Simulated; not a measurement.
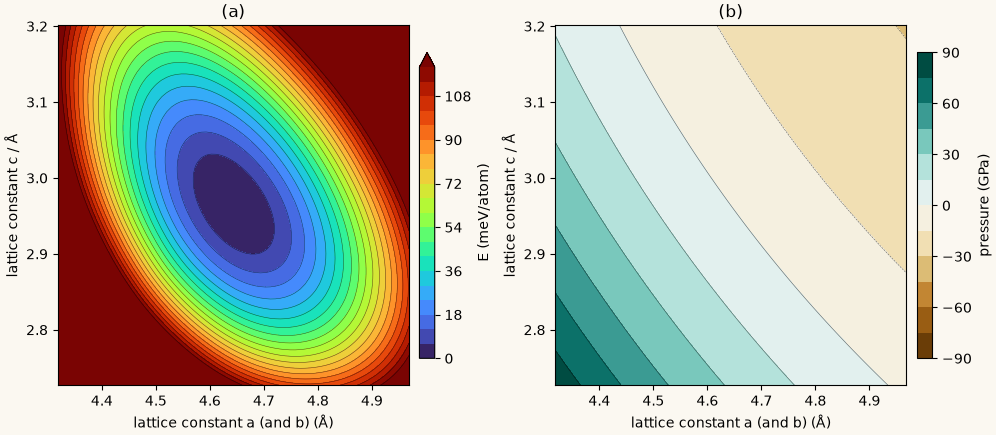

TiO₂ (P4_2/mnm, No. 136; 6 atoms in the cell). The energy is mapped over the lattice constants a and c of the conventional cell. The first coordinate is: lattice constant a (and b); the second: lattice constant c. Nothing is relaxed (fractional coordinates fixed). Grid: 7 × 7 points. All energies are given in meV/atom relative to the lowest grid point. The calculation used an electronic-structure code, DFT PBE, scalar-relativistic, plane waves, PAW. Settings: cutoff 520 eV, k-mesh 6×6×10 in the order of the run's cell vectors, gaussian smearing 0.05 eV, no spin polarisation.

Panel (a) is the energy and panel (b) the computed pressure on the same grid.

Drawn: filled contours, one colour for all values above the top of the scale. Between grid points the surface is interpolated.

### How does the pressure vary over the map, and what is it at the lowest grid point?

It runs from −31 GPa at lattice constant a (and b) = 4.968 Å, lattice constant c = 3.201 Å to 85 GPa at lattice constant a (and b) = 4.318 Å, lattice constant c = 2.727 Å. At the lowest grid point, lattice constant a (and b) = 4.643 Å, lattice constant c = 2.964 Å, it is 0 GPa.

PAW datasets: the set soft_1.

Run time: the run behind this (6 atoms in its input) took 7.1 min of wall time on 2 threads of Arm Neoverse N1. The command was `dft run input.yaml --threads 2 --pin off --max-ram 4096MiB --backend cpu --events-out ev --progress --plain --runs-dir out`. The host was shared, and the program was a development build.
